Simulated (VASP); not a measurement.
# Single-point calculation, with input and output: SnO (part 1 of 2)

The run: single-point calculation of SnO (Pmn2₁, 4 atoms in the cell). Method and program: Kohn-Sham DFT of a periodic cell, PBE with D3(BJ), VASP PAW PBE potentials, recommended, no spin polarisation (VASP 6.6.1).

The structure derives from a Materials Project entry. It belongs to a series of runs on one base structure; here: ratio of the length along z to the lengths across it x 0.92, volume and fractional coordinates fixed.

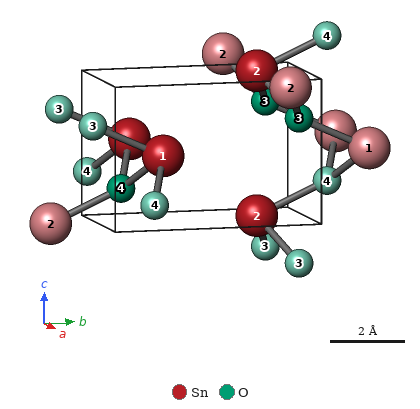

*The structure (ball-and-stick view of the cell of the calculation, seen slightly off an axis; neighbours outside the cell are drawn fainter; atoms are numbered from 1 in the order of the input). An atom can appear more than once, as a periodic image.*

**Key numbers**

| quantity | value |
| --- | --- |
| outcome | converged |
| space group (tolerance 0.01 Å) | Pmn2₁ (31) |
| electrons treated | 40 |
| free energy | −23.2440 eV |
| dispersion energy | −0.8265 eV |
| gap on the k-point mesh | 1.41 eV |
| pressure | −2.47 GPa |
| largest force (length of the vector) | 0.324 eV/Å |
| hardware | 1 thread of Intel Xeon (Sapphire Rapids), 256 GiB of memory available, shared host |
| wall time | 5.2 min |
| peak memory | 0.36 GiB |

**INCAR**
```
ALGO     = Fast           # electronic algorithm
EDIFF    = 1E-7           # SCF threshold, eV
ENCUT    = 520            # plane-wave cutoff, eV
GGA      = PE             # functional
ISIF     = 2              # what is computed and relaxed
ISMEAR   = 0              # smearing method
IVDW     = 12             # dispersion correction
LASPH    = True           # aspherical terms in the spheres
LCHARG   = False          # write CHGCAR
LREAL    = False          # projectors in reciprocal space
LWAVE    = False          # write WAVECAR
NBANDS   = 28             # bands
NELM     = 100            # most SCF steps
PREC     = Accurate       # precision mode
SIGMA    = 0.05           # smearing width, eV
```

**KPOINTS**
```
k-points
0
Gamma
  10 6 8
```

**POSCAR**
```
SnO
1.0
    3.4495615306      0.0000000000      0.0000000000
    0.0000000000      5.8340213737      0.0000000000
    0.0000000000      0.0000000000      3.9936839652
Sn O
2 2
Direct
    0.0000000000      0.2319090000      0.5131440000
    0.5000000000      0.7680910000      0.0131440000
    0.0000000000      0.8912500000      0.7368570000
    0.5000000000      0.1087500000      0.2368570000
```

Launch command:
```bash
cat potpaw_PBE.64/Sn_d/POTCAR potpaw_PBE.64/O/POTCAR > POTCAR
mpirun -np 1 vasp_std > vasp.out
```

**OSZICAR**
```
N       E                     dE             d eps       ncg     rms          rms(c)
DAV:   1     0.432445965174E+03    0.43245E+03   -0.20351E+04  6960   0.209E+03
DAV:   2     0.423717427973E+02   -0.39007E+03   -0.37498E+03  7004   0.535E+02
DAV:   3    -0.231179728640E+02   -0.65490E+02   -0.64287E+02  7696   0.186E+02
DAV:   4    -0.263906954407E+02   -0.32727E+01   -0.32558E+01  7736   0.450E+01
DAV:   5    -0.264717147703E+02   -0.81019E-01   -0.81008E-01  7468   0.763E+00    0.120E+01
RMM:   6    -0.226685866347E+02    0.38031E+01   -0.11683E+01  8584   0.162E+01    0.514E+00
RMM:   7    -0.224480788424E+02    0.22051E+00   -0.93016E-01  8839   0.698E+00    0.253E+00
RMM:   8    -0.224316696138E+02    0.16409E-01   -0.34403E-01  9137   0.388E+00    0.955E-01
RMM:   9    -0.224158393276E+02    0.15830E-01   -0.37936E-02  9480   0.128E+00    0.283E-01
RMM:  10    -0.224172822378E+02   -0.14429E-02   -0.15416E-02 10080   0.695E-01    0.147E-01
RMM:  11    -0.224174556024E+02   -0.17336E-03   -0.23814E-03  9193   0.380E-01    0.423E-02
RMM:  12    -0.224175260934E+02   -0.70491E-04   -0.11462E-03  9852   0.200E-01    0.285E-02
RMM:  13    -0.224175430354E+02   -0.16942E-04   -0.17701E-04 10630   0.843E-02    0.332E-02
RMM:  14    -0.224175472408E+02   -0.42054E-05   -0.45134E-05 11423   0.302E-02    0.358E-02
RMM:  15    -0.224175429162E+02    0.43246E-05   -0.62750E-06  8713   0.175E-02    0.298E-02
RMM:  16    -0.224175463176E+02   -0.34013E-05   -0.33638E-06  8700   0.136E-02    0.340E-02
RMM:  17    -0.224175451899E+02    0.11277E-05   -0.76188E-07  8985   0.826E-03    0.359E-02
RMM:  18    -0.224175450844E+02    0.10548E-06   -0.30825E-07  5723   0.385E-03    0.359E-02
RMM:  19    -0.224175450263E+02    0.58126E-07   -0.81080E-08  4413   0.252E-03
   1 F= -.23243998E+02 E0= -.23243998E+02  d E =-.329783E-19
```

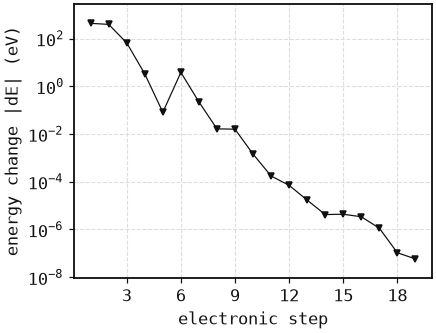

*Convergence of the self-consistent field: energy change |dE| against the electronic step.*

It takes 19 electronic steps. The density is held fixed in the first few steps, and dE rises again when its update begins.

**Parts of OUTCAR**
```
EDIFF = 1E-7
   ENCUT = 520
   GGA = PE
   ISIF = 2
   ISMEAR = 0
   IVDW = 12
   LASPH = True
   LREAL = False
   NELM = 100
   PREC = Accurate
 IVDW          = 12
 VDW_S6        =  1.00000000  s6, scaling of the dipole-dipole dispersion
 VDW_S8        =  0.78750002  s8, scaling of the dipole-quadrupole dispersion
 VDW_A1        =  0.42890000  a1, scaling of the critical radii
 VDW_A2        =  4.44070005  a2, offset of the critical radii
 VDW_RADIUS    = 50.20216178  two-body interaction cutoff (in Angstroms)
 VDW_CNRADIUS  = 21.16708996  CN, coordination number cutoff (in Angstroms)

 ion  position               nearest neighbor table
   1  0.000  0.232  0.513-   4 2.17   4 2.17   3 2.18
   2  0.500  0.768  0.013-   3 2.17   3 2.17   4 2.18
   3  0.000  0.891  0.737-   2 2.17   2 2.17   1 2.18
   4  0.500  0.109  0.237-   1 2.17   1 2.17   2 2.18

  LATTYP: Found a simple orthorhombic cell.
 ALAT       =     3.4495615306
 B/A-ratio  =     1.1577366949
 C/A-ratio  =     1.6912356315

  Lattice vectors:

 A1 = (  -3.4495615306,   0.0000000000,   0.0000000000)
 A2 = (   0.0000000000,   0.0000000000,   3.9936839652)
 A3 = (   0.0000000000,   5.8340213737,   0.0000000000)

Analysis of symmetry for initial positions (statically):
=====================================================================
 Subroutine PRICEL returns:
 Original cell was already a primitive cell.

 Routine SETGRP: Setting up the symmetry group for a
 simple orthorhombic supercell.

 Subroutine GETGRP returns: Found  4 space group operations
 (whereof  2 operations were pure point group operations)
 out of a pool of  8 trial point group operations.

The static configuration has the point symmetry C_1h.
 The point group associated with its full space group is C_2v.

Analysis of symmetry for dynamics (positions and initial velocities):
=====================================================================
 Subroutine PRICEL returns:
 Original cell was already a primitive cell.

 Routine SETGRP: Setting up the symmetry group for a
 simple orthorhombic supercell.

 Subroutine GETGRP returns: Found  4 space group operations
 (whereof  2 operations were pure point group operations)
 out of a pool of  8 trial point group operations.

The dynamic configuration has the point symmetry C_1h.
 The point group associated with its full space group is C_2v.

 Subroutine INISYM returns: Found  4 space group operations
 (whereof  2 operations are pure point group operations),
 and found     1 'primitive' translations

----------------------------------------------------------------------------------------

                                     Primitive cell

  volume of cell :      80.3722

  direct lattice vectors                    reciprocal lattice vectors
     3.449561531  0.000000000  0.000000000     0.289891916  0.000000000  0.000000000
     0.000000000  5.834021374  0.000000000     0.000000000  0.171408354  0.000000000
     0.000000000  0.000000000  3.993683965     0.000000000  0.000000000  0.250395376

  length of vectors
     3.449561531  5.834021374  3.993683965     0.289891916  0.171408354  0.250395376

  position of ions in fractional coordinates (direct lattice)
     0.000000000  0.231909000  0.513144000
     0.500000000  0.768091000  0.013144000
     0.000000000  0.891250000  0.736857000
     0.500000000  0.108750000  0.236857000

  ion indices of the primitive-cell ions
   primitive index   ion index
                 1           1
                 2           2
                 3           3
                 4           4

----------------------------------------------------------------------------------------

 KPOINTS: k-points

Automatic generation of k-mesh.
 Grid dimensions read from file:
 generate k-points for:   10    6    8

 Generating k-lattice:

  Cartesian coordinates                     Fractional coordinates (reciprocal lattice)
     0.028989192  0.000000000  0.000000000     0.100000000  0.000000000  0.000000000
     0.000000000  0.028568059  0.000000000     0.000000000  0.166666667  0.000000000
     0.000000000  0.000000000  0.031299422     0.000000000  0.000000000  0.125000000

  Length of vectors
     0.028989192  0.028568059  0.031299422

  Shift w.r.t. Gamma in fractional coordinates (k-lattice)
     0.000000000  0.000000000  0.000000000

 Subroutine IBZKPT returns following result:
 ===========================================

 Found    120 irreducible k-points:

 Following reciprocal coordinates:
            Coordinates               Weight
  0.000000  0.000000  0.000000      1.000000
  0.100000  0.000000  0.000000      2.000000
  0.200000  0.000000  0.000000      2.000000
  0.300000  0.000000  0.000000      2.000000
  0.400000  0.000000  0.000000      2.000000
  0.500000  0.000000  0.000000      1.000000
  0.000000  0.166667  0.000000      2.000000
  0.100000  0.166667  0.000000      4.000000
  0.200000  0.166667  0.000000      4.000000
  0.300000  0.166667  0.000000      4.000000
  0.400000  0.166667  0.000000      4.000000
  0.500000  0.166667  0.000000      2.000000
  0.000000  0.333333  0.000000      2.000000
  0.100000  0.333333  0.000000      4.000000
  0.200000  0.333333  0.000000      4.000000
  0.300000  0.333333  0.000000      4.000000
  0.400000  0.333333  0.000000      4.000000
  0.500000  0.333333  0.000000      2.000000
  0.000000  0.500000  0.000000      1.000000
  0.100000  0.500000  0.000000      2.000000
  0.200000  0.500000  0.000000      2.000000
  0.300000  0.500000  0.000000      2.000000
  0.400000  0.500000  0.000000      2.000000
  0.500000  0.500000  0.000000      1.000000
 [... further k-points ...]
   k-points           NKPTS =    120   k-points in BZ     NKDIM =    120   number of bands    NBANDS=     28
   number of dos      NEDOS =    301   number of ions     NIONS =      4
   total plane-waves  NPLWV =  40320
   dimension x,y,z NGX =    28 NGY =   48 NGZ =   30
   dimension x,y,z NGXF=    56 NGYF=   96 NGZF=   60
   ions per type =               2   2
   NGX,Y,Z   is equivalent  to a cutoff of  13.49, 13.68, 12.49 a.u.
   NGXF,Y,Z  is equivalent  to a cutoff of  26.99, 27.36, 24.98 a.u.
 SYSTEM =  unknown system
   PREC   = accura    normal or accurate (medium, high low for compatibility)
   ISTART =      0    job   : 0-new  1-cont  2-samecut
   ICHARG =      2    charge: 1-file 2-atom 10-const
   ISPIN  =      1    spin polarized calculation?
   LNONCOLLINEAR =      F non collinear calculations
   LSORBIT =      F    spin-orbit coupling
   LASPH  =      T    aspherical Exc in radial PAW
   ENCUT  =  520.0 eV  38.22 Ry    6.18 a.u.   6.41 10.85  7.43*2*pi/ulx,y,z
   NELM   =    100;   NELMIN=  2; NELMDL= -5     # of ELM steps
   EDIFF  = 0.1E-06   stopping-criterion for ELM
   LREAL  =      F    real-space projection
   EDIFFG = 0.1E-05   stopping-criterion for IOM
   NSW    =      0    number of steps for IOM
   IBRION =     -1    ionic relax: 0-MD 1-quasi-New 2-CG
   NFREE  =      0    steps in history (QN), initial steepest desc. (CG)
   ISIF   =      2    stress and relaxation
   ISYM   =      2    0-nonsym 1-usesym 2-fastsym
   POTIM  = 0.5000    time-step for ionic-motion
   TEBEG  =    0.0;   TEEND  =   0.0 temperature during run
   PSTRESS=    0.0 pullay stress
   NELECT =      40.0000    total number of electrons
   NUPDOWN=      -1.0000    fix difference up-down
   EMIN   =  10.00;   EMAX   =-10.00  energy-range for DOS
   EFERMI =   0.00;   METHOD = LEGACY
   ISMEAR =     0;   SIGMA  =   0.05  broadening in eV -4-tet -1-fermi 0-gaus
   EFERMI_NEDOS =   21; number of points for ismear=-14 and -15
   IALGO  =     68    algorithm
   IMIX   =      4    mixing-type and parameters
     AMIX     =   0.40;   BMIX     =  1.00
     AMIX_MAG =   1.60;   BMIX_MAG =  1.00
  volume/ion in A,a.u.               =      20.09       135.59
  Fermi-wavevector in a.u.,A,eV,Ry     =   1.297357  2.451650 22.900458  1.683136
  Thomas-Fermi vector in A             =   2.428755
   LORBIT       =      0    0 simple, 1 ext, 2 COOP (PROOUT), +10 PAW based schemes
   GGA     = PE    functional components
   LHFCALC =     F    Hartree Fock is set to
   AEXX    =    0.0000 exact exchange contribution
```
